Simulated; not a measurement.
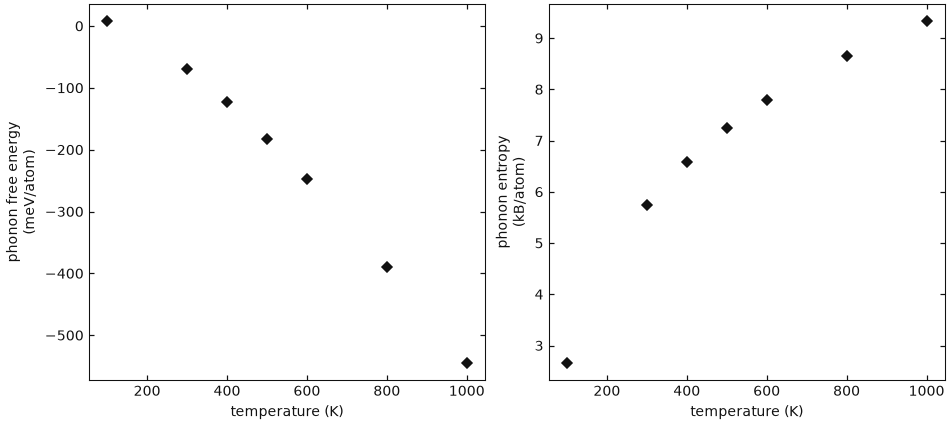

The picture above shows the phonon free energy and phonon entropy against temperature for In₂Au, space group Fm-3m (No. 225).

Starting cell:
```
In Au
1.0
     0.00000    3.28241    3.28241
     3.28241    0.00000    3.28241
     3.28241    3.28241    0.00000
In Au
2 1
Direct
  0.25000 0.25000 0.25000
  0.75000 0.75000 0.75000
  0.00000 0.00000 0.00000
```

Computed with an electronic-structure code: plane-wave density functional theory, PAW datasets, Gaussian smearing 0.15 eV: harmonic lattice thermodynamics at fixed volume from displacements in the supercell given; kB is Boltzmann's constant. Level: r2SCAN, no spin polarisation.

- PAW set: soft_2
- wave cutoff: 500 eV
- symmetry use: detected
- k mesh of unit cell: 10×10×10
- supercell: (2, 2, 2)

The points at temperature 200 K, 700 K and 900 K are left out of the plot. What values does the calculation give there?

```csv
temperature (K),phonon free energy (meV/atom),phonon entropy (kB/atom)
200,-25,4.560
700,-317,8.258
900,-466,9.010
```

Note: a metal or a gap under 0.1 eV, low and unstable modes depend on mesh and smearing.

The r2SCAN phonon run behind this took 2.4 min (wall time) on 4 threads of AMD EPYC 9R45 (Zen 5), with a peak memory of 6.6 GiB. Launch command: `dft run input.yaml --threads 4 --pin off --max-ram 7168MiB --backend cpu --events-out ev --progress --plain --runs-dir out`. The host was shared, so the time is rough. The program was a development build.
